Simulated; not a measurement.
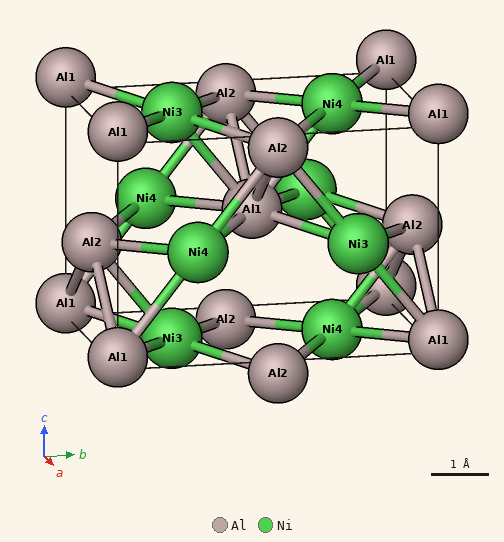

Fig. 1: The structure as given in the input (ball-and-stick view of the cell 2 times as large as that of the calculation, set on its symmetry axes, seen slightly off an axis; atoms are numbered from 1 in the order of the input).

## Two runs on AlNi

System: AlNi (Imma, 4 atoms in the cell).
Method of run A: DFT PBE, scalar-relativistic, plane waves, PAW, no spin polarisation.

The structure derives from an entry of the Crystallography Open Database. Text and figures count atoms from 1; the logs count them from 0 in places.

Input file, run A:
```yaml
crystal:
  lattice:
    - [-2.893083528, 0.0, -2.893083528]
    - [0.0, -2.893083528, -2.893083528]
    - [-2.893083528, -2.893083528, 0.0]
  atoms:
    - { symbol: Al, position: [0.0, 0.0, 0.0549928905] }
    - { symbol: Al, position: [0.5, 0.5, 0.4450071095] }
    - { symbol: Ni, position: [0.25, 0.25, 0.25] }
    - { symbol: Ni, position: [0.75, 0.75, 0.75] }
basis:
  ecutwfc: 420
kpoints:
  mp_grid: { grid: [18, 18, 18] }
hamiltonian:
  xc: pbe
scf:
  occupations: { method: gaussian, width: 0.15 }
output:
  forces: true
  stress: true
  eigenvalues: true
```

Command:
```bash
dft run input.yaml --threads 2 --pin off --max-ram 5120MiB --backend cpu --events-out ev --progress --plain --runs-dir out
```

Hardware: 2 threads of Arm Neoverse V2, 24 GiB of memory available, shared host.

Output, shortened to warnings, some set-up lines, iterations and results (run A):
```
Basis set: ecut = 420 eV, 941 PW (Γ), exchange–correlation on 60×60×60 points (8 copies of the dense FFT grid, shifted against one another)
Symmetry: 8 space group operations
k-points: 865 of 5832
Initial density: superposition of atomic densities (neutral atoms: chi_scale 0, normalization atom), corrected by the library's trained network
[...]
SCF iter   1: F=—  HF=-12756.507168 eV  |F-HF|=—  |Δ(HF+E_count)|=         —  Δρ=1.32e-3  dr2=2.43e-4  ethr=1.77e-3  ⟨swp⟩=5.2  Hψ=97597  notcnv=0
SCF iter   2: F=—  HF=-12756.507018 eV  |F-HF|=—  |Δ(HF+E_count)|=   1.49e-4  Δρ=7.84e-4  dr2=1.42e-4  ethr=5.78e-7  ⟨swp⟩=2.2  Hψ=45696  notcnv=0
SCF iter   3: F=—  HF=-12756.507057 eV  |F-HF|=—  |Δ(HF+E_count)|=   3.85e-5  Δρ=3.75e-4  dr2=4.06e-5  ethr=3.39e-7  ⟨swp⟩=2.1  Hψ=32920  notcnv=0
SCF iter   4: F=—  HF=-12756.507051 eV  |F-HF|=—  |Δ(HF+E_count)|=   5.76e-6  Δρ=9.78e-5  dr2=4.16e-6  ethr=9.67e-8  ⟨swp⟩=2.6  Hψ=33892  notcnv=0
SCF iter   5: F=—  HF=-12756.507050 eV  |F-HF|=—  |Δ(HF+E_count)|=   1.19e-6  Δρ=2.00e-5  dr2=2.73e-7  ethr=9.92e-9  ⟨swp⟩=2.4  Hψ=32902  notcnv=0
SCF iter   6: F=-12756.507050 eV  HF=-12756.507050 eV  |F-HF|=1.82e-10  |Δ(HF+E_count)|=   9.50e-8  Δρ=4.66e-6  dr2=6.81e-9  ethr=2.38e-10  ⟨swp⟩=5.2  Hψ=90606  notcnv=0
SCF 1 converged in 6 iterations: F = -12756.507050 eV  dr2 = 6.81e-9
SCF converged after 6 iterations
Free energy (F): -12756.507050 eV
Harris-Foulkes:  -12756.507050 eV  (|F-HF|=1.82e-10)
Internal energy: -12756.488612 eV  (E = F + TS)
E sigma→0 (E₀):  -12756.497831 eV
Entropy (-TS):   -0.018438 eV (-4.609 meV/atom)
Fermi energy:    13.725908 eV
--- Per-component energies (eV) ---
  E_band       = -682.309034
  E_kinetic    = 622.570447
  E_local      = -8942.669014  (includes V_loc(G=0)·N_el)
  E_nonlocal   = 1296.465962
  E_hartree    = 3846.700945
  E_xc         = -252.503211
  E_vxc        = -281.149542  (∫ρ·V_xc dr)
  E_paw        = -4201.309141  (= ΣΔE_a)
  E_vpaw       = -1070.934796  (= ΣTr[D̂ρ^β])
  E_aug_tail   = 0.000977  (compensation charges beyond the density's cutoff)
  E_ewald      = -5125.745577
  E_smearing   = -0.018438  (= −TS)
  E_closure    = 0.000000  (closes the sum)
  Σ components = -12756.507050   (vs F -12756.507050, Δ=0.00e0)
--- Forces (eV/Å), atoms counted from 1 ---
  atom   1  Al     1.84344537     1.84344537     0.00000000
  atom   2  Al    -1.84344537    -1.84344537     0.00000000
  atom   3  Ni    -0.00000000    -0.00000000     0.00000000
  atom   4  Ni    -0.00000000    -0.00000000    -0.00000000
  max |Σ_I F_I| component: 2.22e-16 eV/Å
--- Stress (GPa, compression-positive) ---
        5.806539       2.394452       0.000000
        2.394452       5.806539      -0.000000
        0.000000       0.000000       3.721019
  P = ⅓ Tr σ = 5.1114 GPa (51.114 kbar)
```

For run B the input was changed thus:
```diff
+  xc_grid: 1
+  ecutrho_ratio: 9
+magnetization:
+  spin_polarized: true
```

How does run B compare with run A?

The energy is the same within 0.01 meV per atom. With spin allowed, the absolute moment of the cell comes to 0.00 μB. No starting moments were typed, and not all magnetic orders were tried. The SCF takes 13 iterations against 6. On the same kind of shared host run B took about 2.7 times as long. The two runs start from different initial densities, which also moves the count.

Output, shortened to warnings, some set-up lines, iterations and results (run B):
```
Basis set: ecut = 420 eV, 941 PW (Γ)
Symmetry: 8 space group operations
k-points: 865 of 5832
Initial density: superposition of atomic densities (chi_scale 0.1, normalization cell, long waves kept (reshape's long-wave potential 0.00 eV rms))
[...]
SCF iter   1: F=—  HF=-12757.365796 eV  |F-HF|=—  |Δ(HF+E_count)|=         —  Δρ=5.39e-2 (↑5.39e-2 ↓5.39e-2)  dr2=4.83e0  dr2_m=0.00e0  M=0.000 μB ∫|m|=0.000 μB  β_m=0.30  …
SCF iter   2: F=—  HF=-12755.319263 eV  |F-HF|=—  |Δ(HF+E_count)|=    2.05e0  Δρ=9.55e-2 (↑4.99e-2 ↓9.55e-2)  dr2=1.04e0  dr2_m=2.20e0  M=2.186 μB ∫|m|=2.186 μB  ethr=3.10e-3 …
SCF iter   3: F=—  HF=-12756.650738 eV  |F-HF|=—  |Δ(HF+E_count)|=         —  Δρ=5.40e-2 (↑5.40e-2 ↓3.70e-2)  dr2=5.96e-1  dr2_m=8.07e-1  M=0.581 μB ∫|m|=0.586 μB  β_m=0.30  …
SCF iter   4: F=—  HF=-12756.596470 eV  |F-HF|=—  |Δ(HF+E_count)|=   5.43e-2  Δρ=4.86e-2 (↑2.94e-2 ↓4.86e-2)  dr2=6.71e-1  dr2_m=6.10e-1  M=0.418 μB ∫|m|=0.425 μB  β_m=0.65  …
SCF iter   5: F=—  HF=-12756.560145 eV  |F-HF|=—  |Δ(HF+E_count)|=   3.63e-2  Δρ=2.98e-2 (↑2.98e-2 ↓1.37e-2)  dr2=2.12e-1  dr2_m=1.69e-1  M=0.265 μB ∫|m|=0.278 μB  β_m=0.82  …
SCF iter   6: F=—  HF=-12756.523061 eV  |F-HF|=—  |Δ(HF+E_count)|=   3.71e-2  Δρ=1.22e-2 (↑1.22e-2 ↓9.63e-3)  dr2=1.46e-1  dr2_m=9.01e-4  M=0.004 μB ∫|m|=0.045 μB  β_m=0.91  …
SCF iter   7: F=—  HF=-12756.507049 eV  |F-HF|=—  |Δ(HF+E_count)|=   1.60e-2  Δρ=2.33e-3 (↑6.69e-4 ↓2.33e-3)  dr2=2.69e-3  dr2_m=4.60e-4  M=-0.016 μB ∫|m|=0.017 μB  β_m=0.79  …
SCF iter   8: F=—  HF=-12756.507061 eV  |F-HF|=—  |Δ(HF+E_count)|=         —  Δρ=6.05e-4 (↑6.05e-4 ↓6.05e-4)  dr2=4.35e-4  dr2_m=0.00e0  M=0.000 μB ∫|m|=0.000 μB  β_m=0.79  …
SCF iter   9: F=—  HF=-12756.507244 eV  |F-HF|=—  |Δ(HF+E_count)|=   1.83e-4  Δρ=1.03e-3 (↑1.03e-3 ↓1.03e-3)  dr2=1.21e-3  dr2_m=0.00e0  M=0.000 μB ∫|m|=0.000 μB  β_m=0.44  …
SCF iter  10: F=—  HF=-12756.507061 eV  |F-HF|=—  |Δ(HF+E_count)|=   1.83e-4  Δρ=3.84e-4 (↑3.84e-4 ↓3.84e-4)  dr2=1.86e-4  dr2_m=0.00e0  M=0.000 μB ∫|m|=0.000 μB  β_m=0.52  …
SCF iter  11: F=—  HF=-12756.507041 eV  |F-HF|=—  |Δ(HF+E_count)|=   2.01e-5  Δρ=3.61e-5 (↑3.61e-5 ↓3.61e-5)  dr2=1.44e-6  dr2_m=0.00e0  M=0.000 μB ∫|m|=0.000 μB  β_m=0.77  …
SCF iter  12: F=—  HF=-12756.507045 eV  |F-HF|=—  |Δ(HF+E_count)|=   4.35e-6  Δρ=2.16e-5 (↑2.16e-5 ↓2.16e-5)  dr2=6.17e-7  dr2_m=0.00e0  M=0.000 μB ∫|m|=0.000 μB  β_m=0.88  …
SCF iter  13: F=-12756.507045 eV  HF=-12756.507045 eV  |F-HF|=1.89e-8  |Δ(HF+E_count)|=   1.67e-7  Δρ=6.34e-6 (↑6.34e-6 ↓6.34e-6)  dr2=5.17e-8  dr2_m=0.00e0  M=0.000 μB …
SCF 1 converged in 13 iterations: F = -12756.507045 eV  dr2 = 5.17e-8
SCF converged after 13 iterations
Magnetization: 0.0000 μB (21.0000 up, 21.0000 down)
Absolute magnetization: 0.0000 μB (∫|ρ↑−ρ↓|)
Spin contamination: 0.0000 ħ² per cell (⟨S²⟩ above its minimum at these occupations)
Per-site moments (μB) at R_I (Å): [(0.0, 0.9592288768903912), (0.0, 0.9592288768903914), (0.0, 0.9592288768903914), (0.0, 0.9592288768903912)]
Free energy (F): -12756.507045 eV
Harris-Foulkes:  -12756.507045 eV  (|F-HF|=1.89e-8)
Internal energy: -12756.488608 eV  (E = F + TS)
E sigma→0 (E₀):  -12756.497827 eV
Entropy (-TS):   -0.018437 eV (-4.609 meV/atom)
Fermi energy:    13.725870 eV
--- Per-component energies (eV) ---
  E_band       = -682.311616
  E_kinetic    = 622.570480
  E_local      = -8942.688607  (includes V_loc(G=0)·N_el)
  E_nonlocal   = 1296.469844
  E_hartree    = 3846.718390
  E_xc         = -252.502794
  E_vxc        = -281.148998  (∫ρ·V_xc dr)
  E_paw        = -4201.310421  (= ΣΔE_a)
  E_vpaw       = -1070.924013  (= ΣTr[D̂ρ^β])
  E_aug_tail   = 0.000077  (compensation charges beyond the density's cutoff)
  E_ewald      = -5125.745577
  E_smearing   = -0.018437  (= −TS)
  E_closure    = 0.000000  (closes the sum)
  Σ components = -12756.507045   (vs F -12756.507045, Δ=0.00e0)
--- Forces (eV/Å), atoms counted from 1 ---
  atom   1  Al     1.84345376     1.84345376     0.00000000
  atom   2  Al    -1.84345376    -1.84345376     0.00000000
  atom   3  Ni     0.00000000     0.00000000    -0.00000000
  atom   4  Ni     0.00000000     0.00000000    -0.00000000
  max |Σ_I F_I| component: 2.22e-16 eV/Å
--- Stress (GPa, compression-positive) ---
        5.807480       2.394335       0.000000
        2.394335       5.807480       0.000000
        0.000000       0.000000       3.721879
  P = ⅓ Tr σ = 5.1123 GPa (51.123 kbar)
```

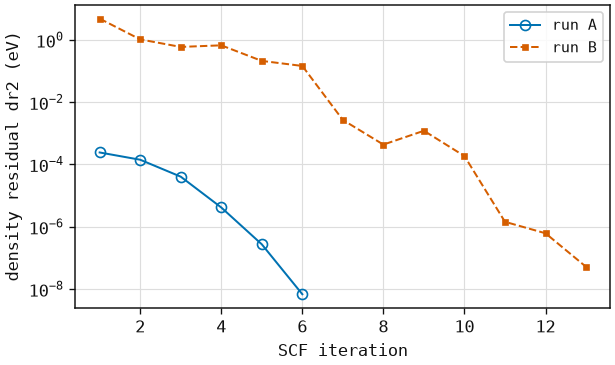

Fig. 2: Convergence of the two runs: density residual dr2 against the SCF iteration. Run A takes 6 iterations in all, and run B takes 13.

The two runs side by side:

```tsv
quantity	run A	run B
outcome	converged	converged
free energy per atom (eV)	−3189.1268	−3189.1268
energy per atom, smearing taken to zero (eV)	−3189.1245	−3189.1245
gap on the mesh (eV)	0.00	0.00
pressure (GPa)	5.11	5.11
largest force (eV/Å)	2.607	2.607
SCF iterations	6	13
irreducible k-points	865	865
plane waves at Γ	941	941
net moment of the cell (μB)	–	0.00
absolute moment of the cell (μB)	–	0.00
wall time (shared host)	18 s	50 s
```

For both runs: The cell is under a pressure of 5.1 GPa at this level, so it is not at its volume of zero pressure. For run A: The run has no spin polarisation, so a magnetic state may lie lower. For run B: Warnings: spin is on but no starting moments are given.
